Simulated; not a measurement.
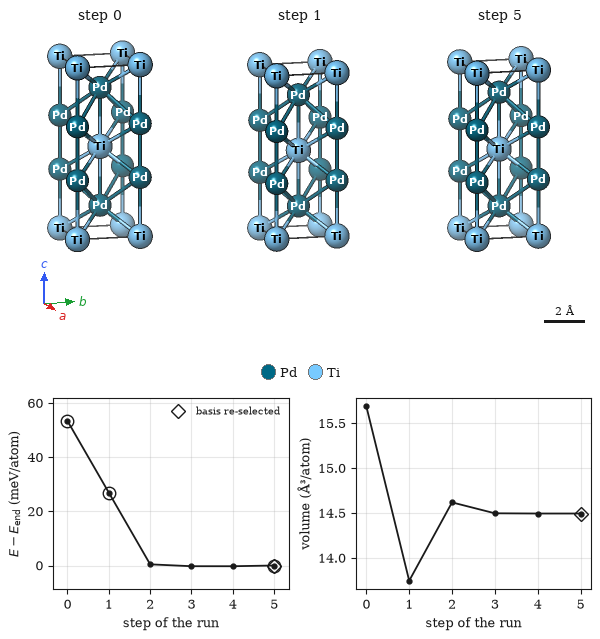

Frames of a relaxation of crystalline TiPd$_{2}$ (set up in I4/mmm), marked on the history of the run. The picture is a ball-and-stick view of the conventional cell (2 times the calculation's cell), seen slightly off an axis. Lengths and directions refer to the drawn axes.

The run lets cell and atoms move.

Computed with an electronic-structure code, Kohn-Sham DFT of a periodic cell, LDA, built-in PAW.

Input
```yaml
crystal:
  lattice:
    - [-1.637398, 1.637398, 4.388233]
    - [1.637398, -1.637398, 4.388233]
    - [1.637398, 1.637398, -4.388233]
  atoms:
    - { symbol: Pd, position: [0.343135, 0.343135, 0.0] }
    - { symbol: Pd, position: [0.656865, 0.656865, 0.0] }
    - { symbol: Ti, position: [0.0, 0.0, 0.0] }
hamiltonian:
  xc: lda
  pseudopotentials: { kind: paw }
kpoints:
  mp_grid: { grid: [11, 11, 11] }
scf:
  occupations: { method: fermi_dirac, width: 0.05 }
output:
  forces: true
  stress: true
  eigenvalues: true
relax:
  f_tol: 0.01
  max_steps: 40
  cell: { stress_tol: 0.05 }
```

Launched with:
```bash
dft run input.yaml --threads 2 --pin off --max-ram 5632MiB --backend cpu --events-out ev --progress --plain --runs-dir out
```

**What happens along the run?**

The energy falls by 53.4 meV per atom in 4 accepted moves (5 points after the start). Largest force component: 0.15 eV/Å at the start, 0.0033 eV/Å at the end. The pressure goes from −13.24 to 0.01 GPa. At 1 point the geometry stayed and the basis and grid were re-selected for the new cell (energy shift of 0.3 meV per atom at most each time). The largest moves relative to the cell, 0.009 Å, are those of Pd atoms. Ti stays in place. The drawn cell changes as follows: a = b 3.275 → 3.201 Å (−2.3 %), c 8.776 → 8.490 Å (−3.3 %); the volume changes by −7.6 %. Among the contacts that change: Pd–Ti 3.012 → 2.905 Å, Pd–Pd 2.835 → 2.751 Å, Pd–Pd 2.753 → 2.680 Å, Pd–Ti 2.694 → 2.630 Å. The space group stays I4/mmm (No. 139). Cost: 86 s on 2 threads of Intel(R) Xeon(R) Processor @ 2.50GHz (Skylake/Cascade Lake), with other jobs on the host, peak memory 0.47 GiB. From step 0 to 1: Pd atoms move most (0.02 Å), volume −12.4 %, energy −26.5 meV per atom. From step 1 to 5: volume +5.4 %, energy −26.9 meV per atom.

```
step  E − E(0), meV/atom  largest force component, eV/Å  pressure, GPa  volume, Å³/atom                      note
   0                0.00                         0.1465         -13.24           15.687                          
   1              -26.48                         0.1624          12.04           13.746                          
   2              -52.96                         0.0171          -1.65           14.619                          
   3              -53.65                         0.0112          -0.04           14.497                          
   4              -53.66                         0.0032           0.01           14.495                          
   5              -53.39                         0.0033           0.01           14.495  same geometry, new basis
```
